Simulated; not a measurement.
System: Al₃Cu₂, space group P-3m1, 5 atoms in the cell.

```cif
data_structure
_symmetry_space_group_name_H-M 'P 1'
_symmetry_Int_Tables_number 1
_cell_length_a 4.1018
_cell_length_b 4.1018
_cell_length_c 4.9899
_cell_angle_alpha 90.000
_cell_angle_beta 90.000
_cell_angle_gamma 120.000
_cell_volume 72.71
loop_
_atom_site_label
_atom_site_type_symbol
_atom_site_fract_x
_atom_site_fract_y
_atom_site_fract_z
_atom_site_occupancy
Al1 Al 0.00000 0.00000 0.00000 1
Al2 Al 0.33333 0.66667 0.35017 1
Al3 Al 0.66667 0.33333 0.64983 1
Cu1 Cu 0.33333 0.66667 0.84017 1
Cu2 Cu 0.66667 0.33333 0.15983 1
```

Level of theory: DFT r2SCAN, scalar-relativistic, plane waves, PAW, no spin polarisation, 12×12×8 k mesh, Gaussian smearing of 0.1 eV.

What does the calculation give for the electronic structure?

It is a metal. The density of states at the Fermi level is about 1 per eV and cell (mean within 0.25 eV), or 0.21 per atom. By projected weight, the states within 0.3 eV of the Fermi level are Al (85 %) and Cu (15 %). The tallest peak in the window is at −4.4 eV; by projected weight it is Cu almost alone.

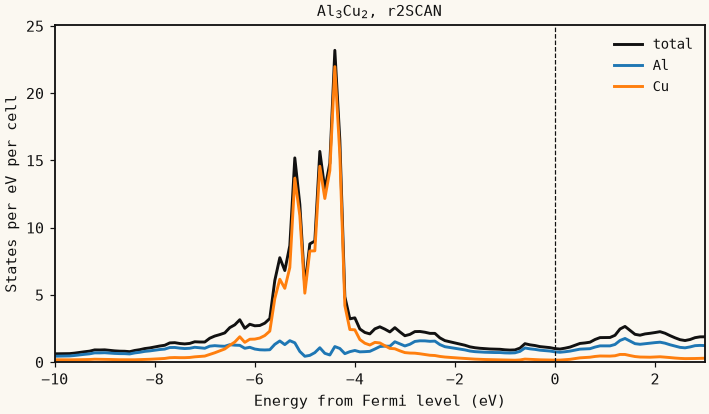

Density of states. Energies are counted from the Fermi level. The partial curves are projected on Löwdin-orthogonalised atomic shells.

Cost: a run of the r2SCAN single point behind this (5 atoms in its input) took 3.1 min of wall time on one thread of Arm Neoverse V1, with a peak memory of 1 GiB. Command: `dft run input.yaml --threads 1 --pin off --max-ram 2560MiB --backend cpu --events-out ev --progress --plain --runs-dir out`. The host was shared, so the time is rough. The program was a development build.
